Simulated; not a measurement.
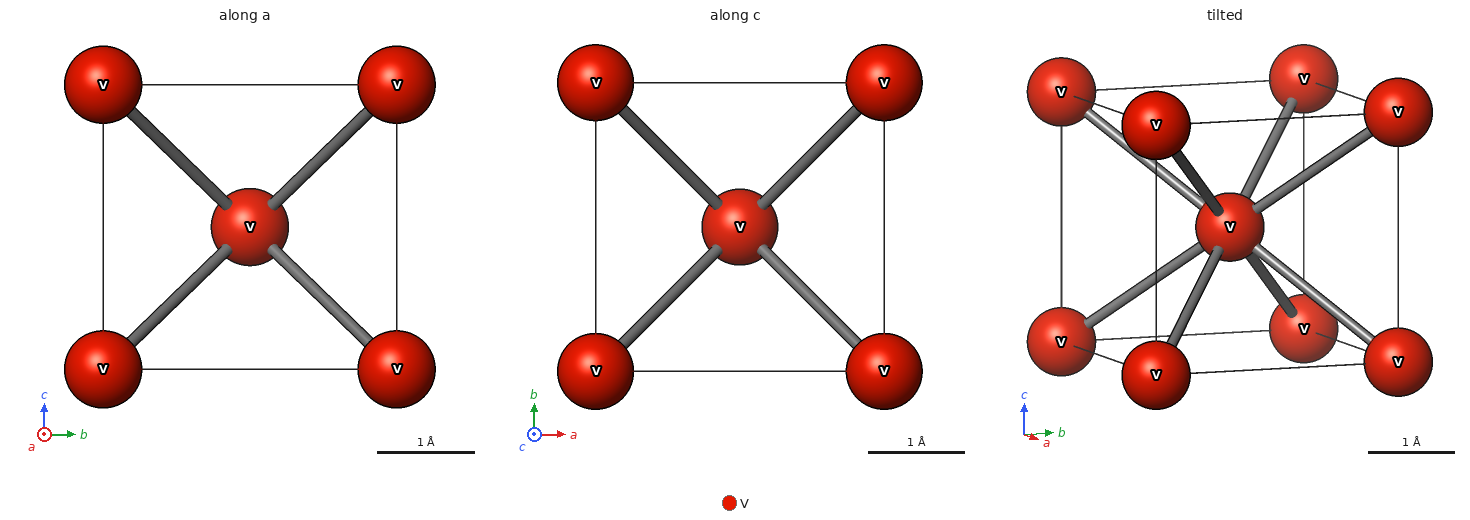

The image is a ball-and-stick drawing of a crystal, viewed along the a axis, along the c axis and slightly off an axis. The box is the conventional unit cell; atoms on or close to its faces, edges and corners are drawn wherever they repeat.

The lattice constants are a = 3.03 Å, b = 3.03 Å, c = 2.94 Å, α = 90.00°, β = 90.00°, γ = 90.00°.

Count the atoms in the cell.

2 (vanadium), counting shared atoms by their share.

To which lattice type does it belong?

Body-centred tetragonal.

Determine the space group.

I4/mmm (No. 139), with V on 2a.

Its origin is a measured structure from the Crystallography Open Database. The cell was then strained or its atoms displaced on purpose. It was run through an electronic-structure code as a DFT input.

Run time: the run behind this needed 11 s on one thread of Intel Xeon Platinum 8488C (Sapphire Rapids), with a peak memory of 0.54 GiB. The host was shared, and the program was a development build.
